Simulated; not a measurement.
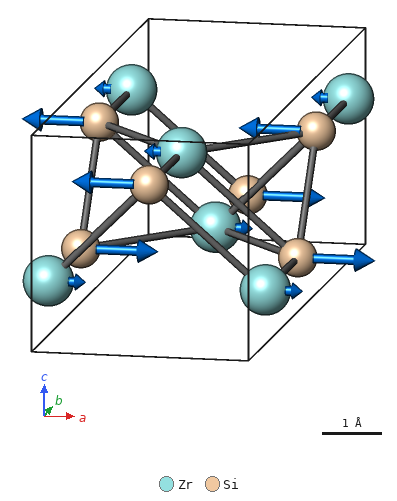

Lattice vibrations of crystalline ZrSi, space group Cmcm (No. 63), at the zone centre. The optical levels lie at 156, 157, 188, 299, 303, 310, 345, 356, 389 cm⁻¹. One mode is drawn. Displacements are drawn as blue arrows; their common scale and sign are arbitrary. A ball-and-stick model of the conventional cell (2 times the calculation's cell), seen slightly off an axis. Lengths and directions refer to the drawn axes.

Computed with an electronic-structure code, DFT PBE, scalar-relativistic, plane waves, PAW. Set-up: plane-wave cutoff 420 eV; k-point mesh 14 × 14 × 12; occupations fermi dirac; smearing width 0.15 eV; no spin polarisation.

The frequencies depend somewhat on the k-mesh and the smearing.

Q: To which level does it belong?

A: The level at 310 cm⁻¹. This is the B₁g mode, optical level 6 of 9, counted from below, Raman-active by symmetry. All motion is along a; atoms of one kind move against one another, with no net shift of any sublattice; the kinetic energy is shared as Si 80 %, Zr 20 %.

The PBE phonon run behind this took 25 min on one thread of AMD EPYC 9R45 (Zen 5), with a peak memory of 2.1 GiB. The command was `dft run input.yaml --threads 1 --pin off --max-ram 2560MiB --backend cpu --events-out ev --progress --plain --runs-dir out`. The host was shared with other jobs. The program was a development build.
